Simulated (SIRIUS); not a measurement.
# Bi: 7 runs along one coordinate

System: Bi (Im-3m, 1 atom in the cell).
Method: Kohn-Sham DFT of a periodic cell, PBEsol, dojo-sr-pbesol-0.4.1-standard, no spin polarisation (SIRIUS 7.10.0).

The 7 runs differ only in the geometry, by an even scaling of the cell at fixed fractional positions. The structure derives from a Materials Project entry.

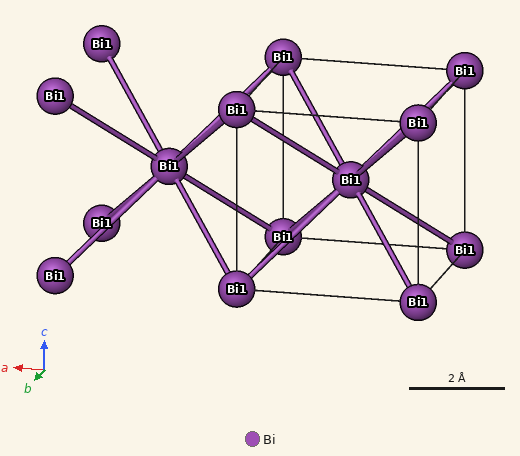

Figure 1. The structure of run 4 (ball-and-stick view of the cell 2 times as large as that of the calculation, set on its symmetry axes, repeated 2 × 1 × 1, seen at an oblique angle; atoms are numbered from 1 in the order of the input). An atom can appear more than once, as a periodic image.

## Input of run 4
```
{
  "control": {
    "processing_unit": "cpu",
    "verbosity": 2,
    "num_bands_to_print": 14,
    "print_forces": true,
    "print_stress": true
  },
  "parameters": {
    "electronic_structure_method": "pseudopotential",
    "xc_functionals": ["XC_GGA_X_PBE_SOL", "XC_GGA_C_PBE_SOL"],
    "gk_cutoff": 8.2,
    "pw_cutoff": 16.4,
    "ngridk": [9, 9, 9],
    "shiftk": [0, 0, 0],
    "smearing": "fermi_dirac",
    "smearing_width": 0.0018374661,
    "num_bands": 14,
    "num_mag_dims": 0,
    "num_dft_iter": 100,
    "energy_tol": 1e-08,
    "density_tol": 1e-06
  },
  "iterative_solver": {
    "type": "davidson",
    "min_tolerance": 1e-09,
    "tolerance_scale": [0.1, 0.25]
  },
  "mixer": {
    "type": "anderson",
    "beta": 0.7,
    "max_history": 8
  },
  "settings": {
    "tol_ne": 1e-10,
    "pseudo_grid_cutoff": 6.5
  },
  "unit_cell": {
    "lattice_vectors": [
      [-0.57735026919, 0.57735026919, 0.57735026919],
      [0.57735026919, -0.57735026919, 0.57735026919],
      [0.57735026919, 0.57735026919, -0.57735026919]
    ],
    "lattice_vectors_scale": 6.4854235633,
    "atom_coordinate_units": "lattice",
    "atom_types": ["Bi"],
    "atom_files": {
      "Bi": "Bi.json"
    },
    "atoms": {
      "Bi": [
        [0.0, 0.0, 0.0]
      ]
    }
  }
}
```

Command:
```bash
upf_to_json Bi.upf
OMP_NUM_THREADS=1 sirius.scf --input=sirius.json --output=out.json --task=0
```

Lattice vectors (Å) and fractional positions of run 4:
```
  -1.981431    1.981431    1.981431
   1.981431   -1.981431    1.981431
   1.981431    1.981431   -1.981431
Bi  0.000000  0.000000  0.000000
```

Run 5 has the same physical settings and fractional positions; its lattice vectors (Å) are:
```
  -1.994553    1.994553    1.994553
   1.994553   -1.994553    1.994553
   1.994553    1.994553   -1.994553
```

## Results, with one run withheld

| run | volume per atom (Å³) | free energy per atom, from the lowest run given (meV) | pressure (GPa) |
| --- | --- | --- | --- |
| 1 | 29.250 | 4.29 | 1.76 |
| 2 | 29.872 | 0.00 | 0.41 |
| 3 | 30.495 | 0.73 | −0.82 |
| 4 | 31.117 | 5.99 | −1.93 |
| 5 | 31.739 | ? | ? |
| 6 | 32.362 | 28.17 | −3.76 |
| 7 | 32.984 | 44.17 | −4.52 |

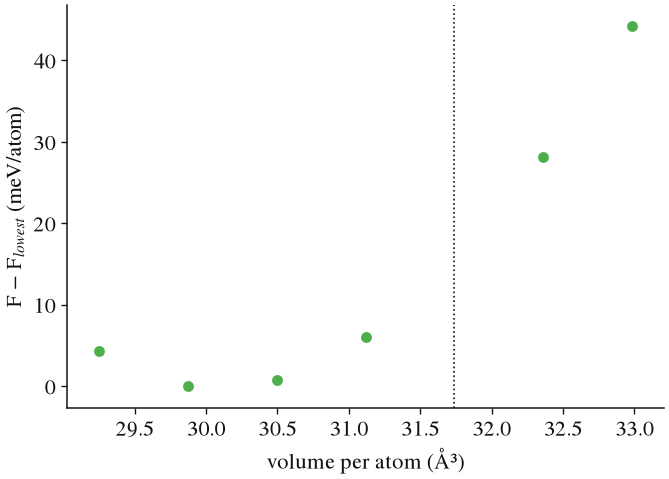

Figure 2. Free energy per atom of the runs given; the dotted line marks run 5.

Estimate the energy of run 5 from the others.

A cubic polynomial in V^(−2/3) (the Birch–Murnaghan form), fitted to the 6 runs given, misses them by at most 0.02 meV per atom. With x = V^(−2/3) − 0.10141 Å⁻², it reads F = 4.3344 − 4684.3 x + 1.1753e+06 x² + 3.8285e+06 x³ (meV per atom). At run 5 it gives 15.28 meV per atom, and the run itself gives 15.30. The slope of the fit gives a pressure −dF/dV of −2.87 GPa there, and the run prints −2.90 GPa. The fit has its minimum at 30.083 Å³ per atom, where V d²F/dV² gives 60.6 GPa: the bulk modulus at this level, since symmetry fixes the shape and the positions.

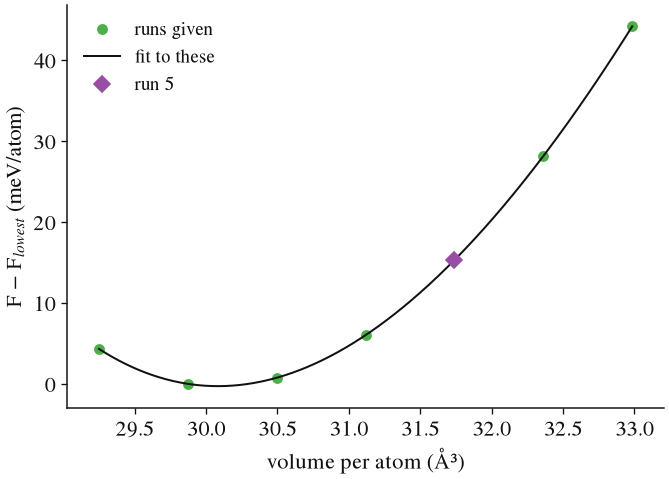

Figure 3. The fit and the withheld run.

## Some lines of the output (run 5)
```
[...]
[find] Total energy                   :     -81.92494300 (Ha),    -163.84988599 (Ry)
[find] Free energy (E-TS)             :     -81.92510587 (Ha),    -163.85021174 (Ry)
[find] Efermi                         :       0.41932127
[find] Total energy                   :     -81.92494322 (Ha),    -163.84988644 (Ry)
[find] Free energy (E-TS)             :     -81.92510608 (Ha),    -163.85021216 (Ry)
[find] Efermi                         :       0.41934081
[find] Total energy                   :     -81.92494325 (Ha),    -163.84988650 (Ry)
[find] Free energy (E-TS)             :     -81.92510612 (Ha),    -163.85021223 (Ry)
[find] Efermi                         :       0.41933430
[find] Total energy                   :     -81.92494326 (Ha),    -163.84988651 (Ry)
[find] Free energy (E-TS)             :     -81.92510612 (Ha),    -163.85021224 (Ry)
[find] Efermi                         :       0.41933527
[find] Efermi                         :       0.41933503
[find] Efermi                         :       0.41933519
```

Notes: Spin–orbit coupling is left out, which matters for Bi.

Timing: 7 timed runs behind this (PBEsol single point) took 13 to 16 s of wall time each (median 13 s), on one thread of Arm Neoverse V2. The hosts were shared with other jobs, which can slow a run.
